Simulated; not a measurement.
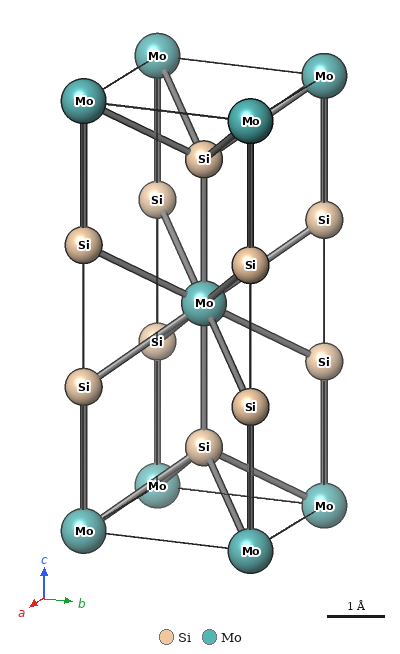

The image is a ball-and-stick drawing of a crystal, viewed slightly off an axis. One conventional unit cell is framed, with atoms on its boundary repeated.

Si2Mo, space group I4/mmm (No. 139), a = 3.22 Å, b = 3.22 Å, c = 7.87 Å, α = 90.00°, β = 90.00°, γ = 90.00°.

Calculation details: DFT PBE, scalar-relativistic, plane waves, PAW; an energy cutoff of 420 eV, k-points about 0.20 Å⁻¹ apart, Gaussian smearing of 0.1 eV, no spin polarisation.

> Does it come out as a metal, or with a gap?

A metal: bands cross the Fermi level.

> Give the pressure and its sign.

The computed pressure is 0.0 GPa, close to zero.

It goes back to a structure as deposited in the Crystallography Open Database. Earlier steps of the study may have refined or changed the cell and positions. It went into a calculation with the program.

A run of the PBE single point behind this (3 atoms in its input) needed 40 s (wall time) on one thread of Intel Xeon at 2.5 GHz (Skylake/Cascade Lake), with a peak memory of 0.56 GiB. The host was shared, and the program was a development build.
